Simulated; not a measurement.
**Geometry relaxation, with input and output: CdS**

The run: geometry relaxation of CdS (P6₃mc, 4 atoms in the cell). Method and program: DFT PBE, scalar-relativistic, plane waves, PAW, no spin polarisation.

The structure derives from a Materials Project entry. It belongs to a series of runs on one base structure; here: structure listed in a database for this formula (P6_3mc, No. 186). Figures and captions count atoms from 1; the log counts them from 0 in places.

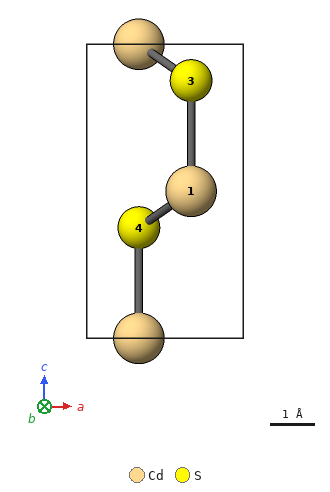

Figure 1. The input geometry (ball-and-stick view of the cell of the calculation, along the b axis; atoms are numbered from 1 in the order of the input). Near neighbours in the crystal (not all of them lie inside the picture): Cd has 4 S at 2.55 Å; S has 4 Cd at 2.55 Å.

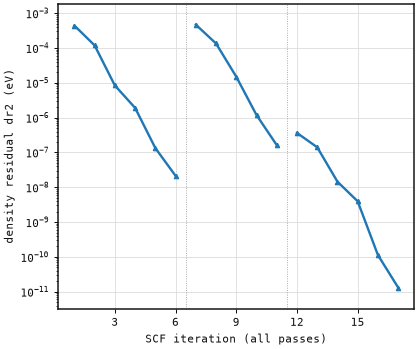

Figure 2. Convergence of the self-consistent field: density residual dr2 against the SCF iteration. The dotted lines part the SCF passes of the relaxation: geometry steps, rejected trials and re-solves on a re-selected basis. The passes take 6, 5 and 6 iterations.

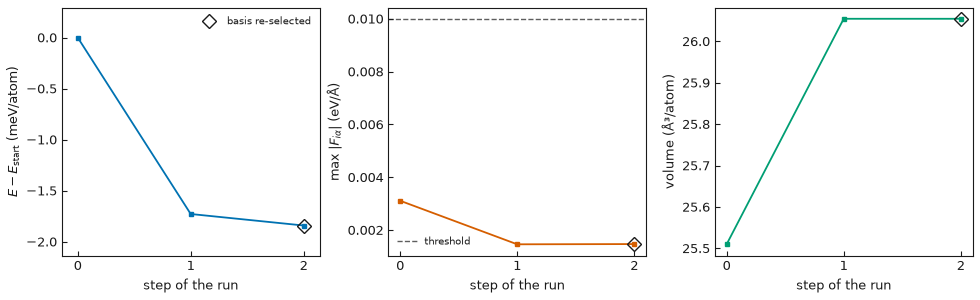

Figure 3. Progress of the relaxation, step by step (the first geometry is step 0 here and step 1 in the log).

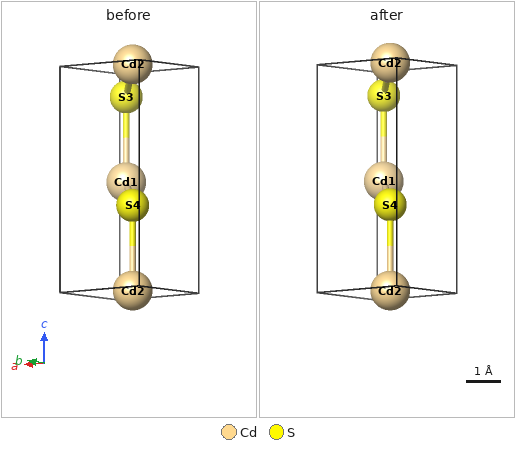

Figure 4. Before (left) and after (right) the relaxation, at one scale (ball-and-stick view of the cell of the calculation, seen at an oblique angle). After 1 geometry step the energy has fallen by 1.7 meV per atom. The largest force component goes from 0.0031 to 0.0015 eV/Å. Pressure: 1.14 GPa at the start and −0.04 GPa at the end. No atom moves by more than 0.005 Å relative to the cell. Cell: a = b 4.169 → 4.197 Å (+0.7 %), c 6.780 → 6.831 Å (+0.8 %). Volume +2.1 %. Among the contacts that change: Cd1–S3 2.553 → 2.572 Å. The space group stays P6_3mc (No. 186). A last SCF at the same geometry on a re-selected plane-wave basis shifts the energy by −0.1 meV per atom. (Atoms are counted from 1 in the order of the input.)

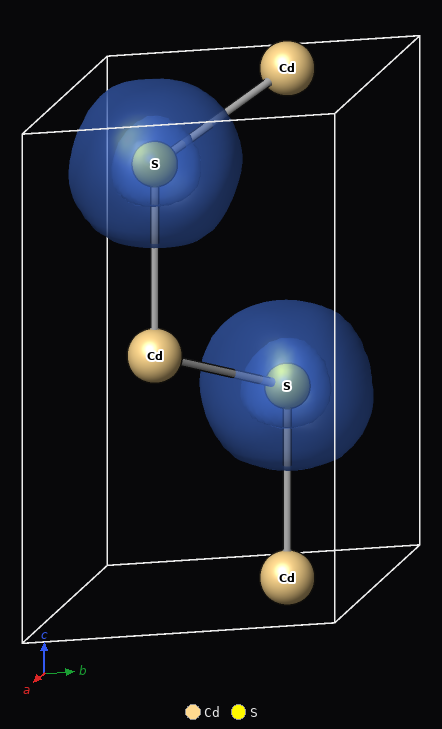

Figure 5. Isosurface of the electron localisation function at 0.75 (blue), seen slightly off an axis. Only the valence region is drawn (cores and ρ < 0.01 e/Å³ removed). Sticks mark near contacts. The outline is the cell set on symmetry axes. Profiles from the grid: Cd–S (2.57 Å): the ELF is about 0.35 at the midpoint. The fields are those of the smooth PAW valence density.

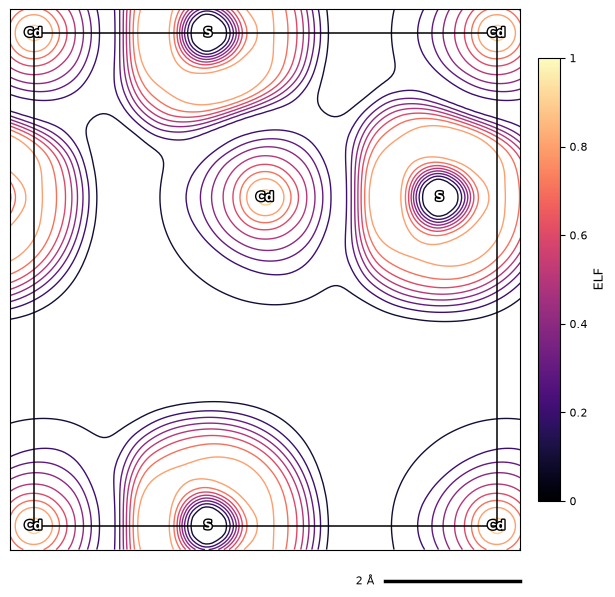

Figure 6. Electron localisation function on the (110) plane of the conventional cell. Cd–S (2.57 Å): the ELF is about 0.35 at the midpoint. The strong features right at Cd lie inside the PAW spheres (semicore, d or f shells) and say nothing about bonding.

The input and output of the run follow.

The input
```yaml
crystal:
  lattice:
    - [4.1688380995, 0.0, 0.0]
    - [-2.0844190498, 3.6103196984, 0.0]
    - [0.0, 0.0, 6.77961741]
  atoms:
    - { symbol: Cd, position: [0.66666667, 0.33333333, 0.50022437] }
    - { symbol: Cd, position: [0.33333333, 0.66666667, 0.00022437] }
    - { symbol: S, position: [0.66666667, 0.33333333, 0.87677563] }
    - { symbol: S, position: [0.33333333, 0.66666667, 0.37677563] }
basis:
  ecutwfc: 420
kpoints:
  mp_grid: { grid: [6, 6, 4] }
hamiltonian:
  xc: pbe
scf:
  occupations: { method: gaussian, width: 0.02 }
output:
  forces: true
  stress: true
  eigenvalues: true
  write_density: true
  write_potential: true
  elf: true
  volumetric_format: npy
relax:
  adjacent_minimum: "off"
  f_tol: 0.01
  max_steps: 80
  cell: { stress_tol: 0.05 }
```

Launched with:
```bash
dft run input.yaml --threads 1 --pin off --max-ram 2560MiB --backend cpu --events-out ev --progress --plain --runs-dir out
```

The program's output
```
Engine: dft, x86_64-unknown-linux-gnu
Pseudopotentials: kind: paw
Pseudopotential: Cd, paw, valence charge 20, recommended cutoff 420 eV (normal), Cd.paw
Pseudopotential: S, paw, valence charge 6, recommended cutoff 420 eV (normal), S.paw
Functional definition: PBE
  parameter kappa = 0.804
  parameter beta = 0.06672455060314922
  exchange = pbe_x(kappa = kappa, mu = beta*pi^2/3)
  correlation = pbe_c(beta = beta)
Crystal: 4 atoms, lattice volume = 102.039 Å³
Basis set: ecut = 420 eV, 1985 PW (Γ), exchange–correlation on 60×60×96 points (8 copies of the dense FFT grid, shifted against one another)
Bands: 32, of which v1, the nominal top of the filled ones, is band 26 counted from 1 (25 counted from 0)
Symmetry: 12 space group operations
Space group: P63mc (ITA 186), of the structure as read, at distance tolerance 4.7e-5 Å
k-points: 21 of 144 (time reversal used)
Non-local potential: Cd, projectors of the file, l = 0: 3, l = 1: 2, l = 2: 2, l = 3: 1
Non-local potential: S, projectors of the file, l = 0: 2, l = 1: 2, l = 2: 2
PAW form: soft (Blöchl's): semilocal exchange-correlation on the pseudo side does not see the compensation charge
PAW one-centre angular grid: Cd, 590 points (default); XC on 64 Gauss nodes
PAW one-centre angular grid: S, 110 points (default); XC on 64 Gauss nodes
Initial density: superposition of atomic densities (neutral atoms: chi_scale 0, normalization atom), corrected by the library's trained network
Initial wavefunctions: pseudopotential atomic-orbital guess
Functional: x = pbe(κ = 0.804, μ = 0.2195149727645171), c = pbe(β = 0.06672455060314922)
SCF iter   1: F=—  HF=-18315.651205 eV  |F-HF|=—  |Δ(HF+E_count)|=         —  Δρ=5.87e-4  dr2=4.42e-4  ethr=1.77e-3  ⟨swp⟩=6.3  Hψ=2771  notcnv=0
preconditioner: auto → Resta (q_TF=auto, 2.438 Å⁻¹)  ε∞=4.6  [insulator: Δε(μ)=1.154 eV  Ē_g=11.564 eV  σ=0.020 eV  W_gap=1.00  n_scr=22 (ndim 8)  ℏωp=22.1 eV  f_vac=0.135  D(μ)=0.00/eV (n_scr^D=0)  ε∞_Penn≈4.6]
SCF iter   2: F=—  HF=-18315.652693 eV  |F-HF|=—  |Δ(HF+E_count)|=   1.49e-3  Δρ=3.07e-4  dr2=1.19e-4  ethr=8.49e-7  ⟨swp⟩=2.9  Hψ=1460  notcnv=0  defer=7
SCF iter   3: F=—  HF=-18315.652751 eV  |F-HF|=—  |Δ(HF+E_count)|=   5.81e-5  Δρ=1.04e-4  dr2=8.40e-6  ethr=2.28e-7  ⟨swp⟩=2.0  Hψ=1013  notcnv=0  defer=7
SCF iter   4: F=—  HF=-18315.652841 eV  |F-HF|=—  |Δ(HF+E_count)|=   8.93e-5  Δρ=4.54e-5  dr2=1.91e-6  ethr=1.62e-8  ⟨swp⟩=2.3  Hψ=1014  notcnv=0  defer=7
SCF iter   5: F=—  HF=-18315.652845 eV  |F-HF|=—  |Δ(HF+E_count)|=   3.81e-6  Δρ=1.00e-5  dr2=1.34e-7  ethr=3.67e-9  ⟨swp⟩=2.0  Hψ=1014  notcnv=0  defer=7
SCF iter   6: F=-18315.652845 eV  HF=-18315.652845 eV  |F-HF|=1.30e-8  |Δ(HF+E_count)|=   1.84e-7  Δρ=3.77e-6  dr2=2.13e-8  ethr=1.92e-10  ⟨swp⟩=11.4  Hψ=4436  notcnv=0
SCF 1 converged in 6 iterations: F = -18315.652845 eV  dr2 = 2.13e-8
  greatest PAW one-centre occupation: 1.000 electrons in one spin orbital (limit 2), on the Cd atom at site 0 (counted from 0), in its partial waves of l = 0
relax step   1: F+E_penalty+E_count = -18315.65284472 eV  Δ(F+E_penalty+E_count) = +0.000e0 eV  max|allowed force component| = 3.111e-3 eV/Å  Δτ_max = 0.0000 Å  P = +1.142 GPa  Ω = 102.039 Å³  (6 SCF iters, dr2 threshold 1.00e-7 eV, accepted)
Crystal: 4 atoms, lattice volume = 104.218 Å³
Initial density: handed on by an earlier stage of this run
Initial wavefunctions: those handed on with the density
iter 1 solved again at ethr=8.25e-7 eV; its pass at ethr=3.10e-3 eV (dr2=4.29e-4 eV) is discarded
SCF iter   1: F=—  HF=-18315.659791 eV  |F-HF|=—  |Δ(HF+E_count)|=         —  Δρ=5.70e-4  dr2=4.69e-4  ethr=8.25e-7  ⟨swp⟩=2.0  Hψ=3239  notcnv=0
preconditioner: auto → Resta (q_TF=auto, 2.430 Å⁻¹)  ε∞=4.6  [insulator: Δε(μ)=1.107 eV  Ē_g=11.472 eV  σ=0.020 eV  W_gap=1.00  n_scr=22 (ndim 8)  ℏωp=21.8 eV  f_vac=0.144  D(μ)=0.00/eV (n_scr^D=0)  ε∞_Penn≈4.6]
SCF iter   2: F=—  HF=-18315.659705 eV  |F-HF|=—  |Δ(HF+E_count)|=   8.58e-5  Δρ=2.87e-4  dr2=1.35e-4  ethr=8.25e-7  ⟨swp⟩=2.0  Hψ=752  notcnv=0
SCF iter   3: F=—  HF=-18315.659745 eV  |F-HF|=—  |Δ(HF+E_count)|=   3.97e-5  Δρ=8.92e-5  dr2=1.50e-5  ethr=2.60e-7  ⟨swp⟩=2.0  Hψ=796  notcnv=0
SCF iter   4: F=—  HF=-18315.659756 eV  |F-HF|=—  |Δ(HF+E_count)|=   1.16e-5  Δρ=3.38e-5  dr2=1.19e-6  ethr=2.88e-8  ⟨swp⟩=2.0  Hψ=1050  notcnv=0
SCF iter   5: F=-18315.659759 eV  HF=-18315.659758 eV  |F-HF|=2.85e-7  |Δ(HF+E_count)|=   1.87e-6  Δρ=1.35e-5  dr2=1.63e-7  ethr=7.69e-10  ⟨swp⟩=9.9  Hψ=4610  notcnv=0
SCF 2 converged in 5 iterations: F = -18315.659759 eV  dr2 = 1.63e-7
  greatest PAW one-centre occupation: 1.000 electrons in one spin orbital (limit 2), on the Cd atom at site 1 (counted from 0), in its partial waves of l = 0
relax step   2: F+E_penalty+E_count = -18315.65975858 eV  Δ(F+E_penalty+E_count) = -6.914e-3 eV  max|allowed force component| = 1.462e-3 eV/Å  Δτ_max = 0.0002 Å  P = -0.033 GPa  Ω = 104.218 Å³  energy of the carried Pulay correction = -4.782e-4 eV  (5 SCF iters, dr2 threshold 4.00e-7 eV, accepted)
Initial wavefunctions: pseudopotential atomic-orbital guess (no wavefunctions were taken with the density)
iter 1 solved again at ethr=1.13e-7 eV; its pass at ethr=3.10e-3 eV (dr2=5.86e-5 eV) is discarded
SCF iter   1: F=—  HF=-18315.660158 eV  |F-HF|=—  |Δ(HF+E_count)|=         —  Δρ=4.11e-5  dr2=3.64e-7  ethr=1.13e-7  ⟨swp⟩=3.0  Hψ=4570  notcnv=0
preconditioner: auto → Resta (q_TF=auto, 2.430 Å⁻¹)  ε∞=4.6  [insulator: Δε(μ)=1.110 eV  Ē_g=11.472 eV  σ=0.020 eV  W_gap=1.00  n_scr=22 (ndim 8)  ℏωp=21.8 eV  f_vac=0.141  D(μ)=0.00/eV (n_scr^D=0)  ε∞_Penn≈4.6]
SCF iter   2: F=—  HF=-18315.660210 eV  |F-HF|=—  |Δ(HF+E_count)|=   5.17e-5  Δρ=2.13e-5  dr2=1.41e-7  ethr=6.99e-10  ⟨swp⟩=2.0  Hψ=1033  notcnv=0
SCF iter   3: F=—  HF=-18315.660210 eV  |F-HF|=—  |Δ(HF+E_count)|=   4.50e-7  Δρ=4.11e-6  dr2=1.45e-8  ethr=2.71e-10  ⟨swp⟩=2.0  Hψ=994  notcnv=0
SCF iter   4: F=—  HF=-18315.660210 eV  |F-HF|=—  |Δ(HF+E_count)|=   2.76e-8  Δρ=1.34e-6  dr2=3.95e-9  ethr=2.80e-11  ⟨swp⟩=2.0  Hψ=981  notcnv=0
SCF iter   5: F=—  HF=-18315.660210 eV  |F-HF|=—  |Δ(HF+E_count)|=   1.50e-8  Δρ=4.16e-7  dr2=1.13e-10  ethr=7.59e-12  ⟨swp⟩=2.0  Hψ=1050  notcnv=0
SCF iter   6: F=-18315.660210 eV  HF=-18315.660210 eV  |F-HF|=1.46e-11  |Δ(HF+E_count)|=  1.09e-10  Δρ=1.54e-7  dr2=1.32e-11  ethr=1.00e-12  ⟨swp⟩=6.0  Hψ=2845  notcnv=0
SCF 3 converged in 6 iterations: F = -18315.660210 eV  dr2 = 1.32e-11
relax step   3: F+E_penalty+E_count = -18315.66021027 eV  Δ(F+E_penalty+E_count) = -4.517e-4 eV  max|allowed force component| = 1.471e-3 eV/Å  Δτ_max = 0.0000 Å  P = -0.035 GPa  Ω = 104.218 Å³  stress off target by 3.98e-2 GPa  SCF on the basis re-selected at this cell (its energy is not comparable with the rows above)  (6 SCF iters)
basis re-selected at this cell: Δ(F+E_penalty+E_count) = -4.517e-4 eV, ΔP = -0.002 GPa vs the last step (what re-selecting the basis moved, of the pressure what is left beyond the Pulay correction that the steps carried, after the strain that the cell walked since its last selection, with what the two solves' SCF thresholds leave and, on support functions, any second-order correction that the steps lacked; it is no measure of the basis error at this ecutwfc). This SCF's stress stands 3.98e-2 GPa from its target on what of the cell is left free (relax.cell.stress_tol is 5.00e-2 GPa) and its largest allowed force component is 1.47e-3 eV/Å (relax.f_tol is 1.00e-2 eV/Å): within both
SCF converged after 6 iterations
Free energy (F): -18315.660210 eV
Harris-Foulkes:  -18315.660210 eV  (|F-HF|=1.46e-11)
Internal energy: -18315.660210 eV  (E = F + TS)
E sigma→0 (E₀):  -18315.660210 eV
Fermi energy:    6.791507 eV
--- Per-component energies (eV) ---
  E_band       = -1041.941535
  E_kinetic    = 1221.703503
  E_local      = -8179.510660  (includes V_loc(G=0)·N_el)
  E_nonlocal   = 124.441374
  E_hartree    = 3749.732984
  E_xc         = -546.782995
  E_vxc        = -616.844480  (∫ρ·V_xc dr)
  E_paw        = -9367.871888  (= ΣΔE_a)
  E_vpaw       = -1091.197118  (= ΣTr[D̂ρ^β])
  E_aug_tail   = 0.000030  (compensation charges beyond the density's cutoff)
  E_ewald      = -5317.372559
  E_smearing   = -0.000000  (= −TS)
  E_closure    = 0.000000  (closes the sum)
  Σ components = -18315.660210   (vs F -18315.660210, Δ=0.00e0)
--- Forces (eV/Å), atoms counted from 1 ---
  atom   1  Cd    -0.00000000    -0.00000000    -0.00147104
  atom   2  Cd     0.00000000     0.00000000    -0.00147104
  atom   3  S     -0.00000000    -0.00000000     0.00147163
  atom   4  S      0.00000000     0.00000000     0.00147163
  max |Σ_I F_I| component: 1.18e-6 eV/Å
--- Stress (GPa, compression-positive) ---
       -0.032680      -0.000000       0.000000
       -0.000000      -0.032680       0.000000
       -0.000000       0.000000      -0.039758
  P = ⅓ Tr σ = -0.0350 GPa (-0.350 kbar)
--- Band table (eV; the first three rows and the last of 21) ---
  k-point 0: bands = ["-94.9758", "-94.9758", "-56.0479", "-56.0477", "-56.0477", "-56.0476", "-56.0476", "-56.0474", "-5.8441", "-5.4553", "-1.3052", "-1.2991", "-1.2991", "-1.2246", "-1.2246", "-0.9351", "-0.9351", "-0.8556", "-0.8556", "-0.5482", "2.1435", "5.5444", "5.5444", "6.1974", "6.2366", "6.2366", "7.3462", "8.9718", "12.7046", "12.7046", "12.9935", "13.7572"]
  k-point 1: bands = ["-94.9758", "-94.9758", "-56.0478", "-56.0477", "-56.0477", "-56.0476", "-56.0476", "-56.0475", "-5.7858", "-5.5101", "-1.2910", "-1.2910", "-1.2601", "-1.2384", "-1.2384", "-0.9210", "-0.9210", "-0.8648", "-0.8648", "-0.7721", "2.6888", "5.2288", "5.6403", "5.6403", "6.1293", "6.1293", "8.2230", "9.0381", "12.5146", "12.7736", "12.7736", "13.1811"]
  k-point 2: bands = ["-94.9758", "-94.9758", "-56.0476", "-56.0476", "-56.0476", "-56.0476", "-56.0476", "-56.0476", "-5.6462", "-5.6462", "-1.2675", "-1.2675", "-1.2675", "-1.2675", "-1.0904", "-1.0904", "-0.8905", "-0.8905", "-0.8905", "-0.8905", "3.8782", "3.8782", "5.8791", "5.8791", "5.8791", "5.8791", "8.9897", "8.9897", "12.3487", "12.3487", "13.0429", "13.0429"]
  k-point 20: bands = ["-94.9758", "-94.9758", "-56.0480", "-56.0480", "-56.0479", "-56.0479", "-56.0476", "-56.0476", "-5.3649", "-5.3649", "-1.1354", "-1.1354", "-1.1219", "-1.1219", "-0.9266", "-0.9266", "-0.9198", "-0.9198", "-0.4113", "-0.4113", "2.4434", "2.4434", "4.0011", "4.0011", "5.2108", "5.2108", "10.5369", "10.5369", "12.3361", "12.3361", "12.6107", "12.6107"]
--- Relaxed structure (2 steps of the walk, 2 accepted, 1 SCFs on fresh bases) ---
  F+E_penalty+E_count = -18315.66021027 eV   max|allowed force component| = 1.471e-3 eV/Å   (the final SCF, on the basis selected at the relaxed cell)
  cell:  # Å, volume = 104.2178 Å³
    - [4.197318234142257, 2.906488622571931e-11, 1.883074791427435e-18]
    - [-2.098659117096299, 3.6349842185203025, -1.108586010208398e-18]
    - [3.062370458063455e-18, -3.136912488843937e-19, 6.830733052640657]
  atoms:
    - { symbol: Cd, position: [0.6666666666666665, 0.33333333333333337, 0.5002556888111842] }
    - { symbol: Cd, position: [0.33333333333333326, 0.6666666666666666, 0.0002556888111843147] }
    - { symbol: S, position: [0.6666666666666665, 0.33333333333333337, 0.8767443111888156] }
    - { symbol: S, position: [0.33333333333333326, 0.6666666666666666, 0.3767443111888157] }
```

Trajectory as extended XYZ (Å, eV, eV/Å), 3 frames, from step=1 to step=3
```
4
Lattice="4.1688 0.0000 0.0000 -2.0844 3.6103 0.0000 0.0000 0.0000 6.7796" Properties=species:S:1:pos:R:3:forces:R:3 step=1 energy=-18315.65285 pressure_GPa=1.14
Cd    2.0844    1.2034    3.3913    0.0000   0.0000  -0.0031
Cd    0.0000    2.4069    0.0015    0.0000   0.0000  -0.0031
S     2.0844    1.2034    5.9442    0.0000   0.0000   0.0031
S     0.0000    2.4069    2.5544    0.0000   0.0000   0.0031
4
Lattice="4.1973 0.0000 0.0000 -2.0987 3.6350 0.0000 0.0000 0.0000 6.8307" Properties=species:S:1:pos:R:3:forces:R:3 step=2 energy=-18315.65976 pressure_GPa=-0.03
Cd    2.0987    1.2117    3.4171    0.0000   0.0000  -0.0015
Cd    0.0000    2.4233    0.0017    0.0000   0.0000  -0.0015
S     2.0987    1.2117    5.9888    0.0000   0.0000   0.0015
S     0.0000    2.4233    2.5734    0.0000   0.0000   0.0015
4
Lattice="4.1973 0.0000 0.0000 -2.0987 3.6350 0.0000 0.0000 0.0000 6.8307" Properties=species:S:1:pos:R:3:forces:R:3 step=3 energy=-18315.66021 pressure_GPa=-0.04
Cd    2.0987    1.2117    3.4171    0.0000   0.0000  -0.0015
Cd    0.0000    2.4233    0.0017    0.0000   0.0000  -0.0015
S     2.0987    1.2117    5.9888    0.0000   0.0000   0.0015
S     0.0000    2.4233    2.5734    0.0000   0.0000   0.0015
```

Key numbers

- outcome: converged
- space group (tolerance 0.01 Å): P6₃mc (186)
- electrons treated: 52
- free energy: −18315.6602 eV
- Fermi energy: 6.792 eV
- gap on the k-point mesh: 1.11 eV
- pressure: −0.04 GPa
- final volume: 104.22 Å³
- largest force (length of the vector) at the end: 0.001 eV/Å
- final cell: a = 4.197 Å, b = 4.197 Å, c = 6.831 Å, α = 90.00°, β = 90.00°, γ = 120.00°
- hardware: 1 thread of Intel Xeon (Granite Rapids), 192 GiB of memory available, shared host
- wall time: 8.8 s
- peak memory: 0.42 GiB
